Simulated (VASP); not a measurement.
# Energy of ZrS along an even scaling of the cell

System: ZrS (Fm-3m, 2 atoms in the cell).
Method: Kohn-Sham DFT of a periodic cell, PBE, VASP PAW PBE potentials, recommended, no spin polarisation (VASP 6.6.1).

The 7 runs differ only in the geometry, by an even scaling of the cell at fixed fractional positions. The structure derives from an entry of the Crystallography Open Database.

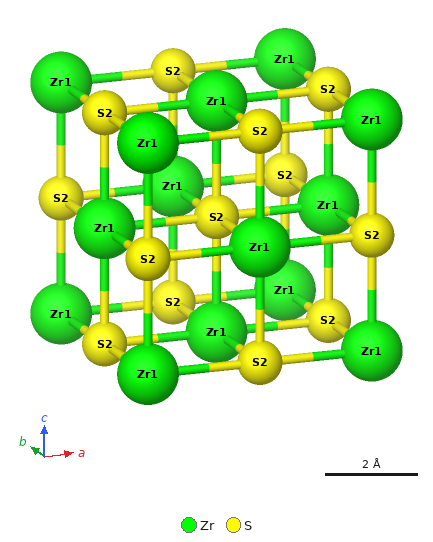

Figure 1. The structure of run 4 (ball-and-stick view of the cell 4 times as large as that of the calculation, set on its symmetry axes, seen slightly off an axis; atoms are numbered from 1 in the order of the input).

**INCAR of run 4**
```
SYSTEM = ZrS
PREC = Accurate
ENCUT = 520
EDIFF = 1E-7
ISMEAR = -1
SIGMA = 0.05
LREAL = .FALSE.
LASPH = .TRUE.
NELM = 80
ALGO = Normal
ISIF = 2
LWAVE = .FALSE.
LCHARG = .FALSE.
GGA = PE
NBANDS = 16
```

**KPOINTS of run 4**
```
regular mesh
0
G
  9 9 9
  0 0 0
```

**POSCAR of run 4**
```
ZrS
1.0
    0.0000000000      2.6250000000      2.6250000000
    2.6250000000      0.0000000000      2.6250000000
    2.6250000000      2.6250000000      0.0000000000
Zr S
1 1
Direct
    0.0000000000      0.0000000000      0.0000000000
    0.5000000000      0.5000000000      0.5000000000
```

Command:
```bash
cat potpaw_PBE.64/Zr_sv/POTCAR potpaw_PBE.64/S/POTCAR > POTCAR
mpirun -np 1 vasp_std > vasp.out
```

Run 6 has the same physical settings and fractional positions; its lattice vectors (Å) are:
```
   0.000000    2.659543    2.659543
   2.659543    0.000000    2.659543
   2.659543    2.659543    0.000000
```

**Results, with one run withheld**

| run | volume per atom (Å³) | free energy per atom, from the lowest run given (meV) | pressure (GPa) |
| --- | --- | --- | --- |
| 1 | 17.003 | 18.79 | 7.36 |
| 2 | 17.364 | 5.83 | 4.02 |
| 3 | 17.726 | 0.00 | 1.04 |
| 4 | 18.088 | 0.54 | −1.63 |
| 5 | 18.450 | 6.79 | −4.02 |
| 6 | 18.811 | ? | ? |
| 7 | 19.173 | 34.09 | −8.06 |

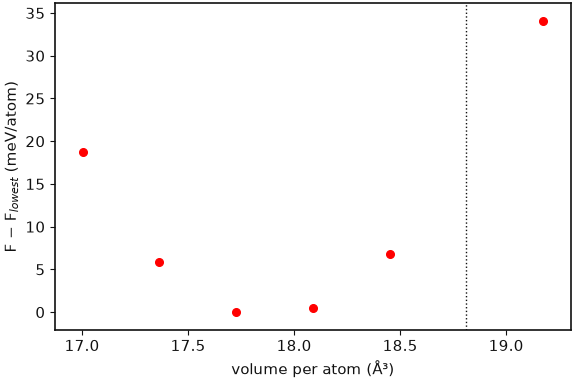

Figure 2. Free energy per atom of the runs given; the dotted line marks run 6.

What should run 6 give?

A cubic polynomial in V^(−2/3) (the Birch–Murnaghan form), fitted to the 6 runs given, misses them by at most 0.01 meV per atom. With x = V^(−2/3) − 0.14590 Å⁻², it reads F = −0.4018 − 602.87 x + 7.8049e+05 x² + 1.3008e+06 x³ (meV per atom). At run 6 it gives 18.14 meV per atom, and the run itself gives 18.17. The slope of the fit gives a pressure −dF/dV of −6.08 GPa there, and the run prints −6.16 GPa. The two needn't agree exactly: the fit is approximate, and the printed stress carries an error of its own. The fit has its minimum at 17.873 Å³ per atom, where V d²F/dV² gives 133 GPa: the bulk modulus at this level, since symmetry fixes the shape and the positions.

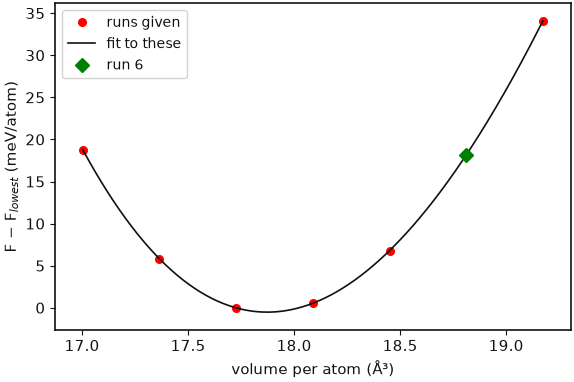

Figure 3. The fit and the withheld run.

**OSZICAR and lines of OUTCAR (run 6)**
```
N       E                     dE             d eps       ncg     rms          rms(c)
DAV:   1     0.123185957685E+03    0.12319E+03   -0.94727E+03  1120   0.109E+03
DAV:   2    -0.109766324787E+02   -0.13416E+03   -0.12956E+03  1504   0.278E+02
DAV:   3    -0.162603615193E+02   -0.52837E+01   -0.52543E+01  1712   0.496E+01
DAV:   4    -0.163482107075E+02   -0.87849E-01   -0.87783E-01  1520   0.590E+00
DAV:   5    -0.163498882065E+02   -0.16775E-02   -0.16775E-02  1576   0.628E-01    0.135E+01
DAV:   6    -0.154061733769E+02    0.94371E+00   -0.21002E+00  1344   0.967E+00    0.614E+00
DAV:   7    -0.153791065364E+02    0.27067E-01   -0.18992E-01  1560   0.277E+00    0.281E+00
DAV:   8    -0.153752934844E+02    0.38131E-02   -0.30717E-02  1296   0.113E+00    0.635E-01
DAV:   9    -0.153741545473E+02    0.11389E-02   -0.29396E-03  1336   0.315E-01    0.214E-01
DAV:  10    -0.153742816207E+02   -0.12707E-03   -0.39978E-04  1352   0.196E-01    0.147E-01
DAV:  11    -0.153742234822E+02    0.58138E-04   -0.16014E-04  1368   0.853E-02    0.208E-02
DAV:  12    -0.153742242435E+02   -0.76122E-06   -0.79463E-06  1360   0.191E-02    0.593E-03
DAV:  13    -0.153742243414E+02   -0.97976E-07   -0.18233E-07  1456   0.286E-03
   1 F= -.15374224E+02 E0= -.15367795E+02  d E =-.128585E-01
[... from OUTCAR:]
  free energy    TOTEN  =       -15.37422434 eV
  energy without entropy =      -15.36136580  energy(sigma->0) =      -15.36779507
 E-fermi :  10.2053     XC(G=0): -11.1292     alpha+bet :-15.3031
  free  energy   TOTEN  =       -15.3742243414 eV
  energy  without entropy=      -15.3613658045  energy(sigma->0) =      -15.36779507
```

Wall times with 2 atoms in the input: PBE single point, 13 s; PBE equation of state (6 runs), 16 to 18 s each. They ran on one MPI rank of Intel Xeon Platinum 8488C (Sapphire Rapids). This isn't a like-for-like benchmark. The hosts were shared with other jobs.
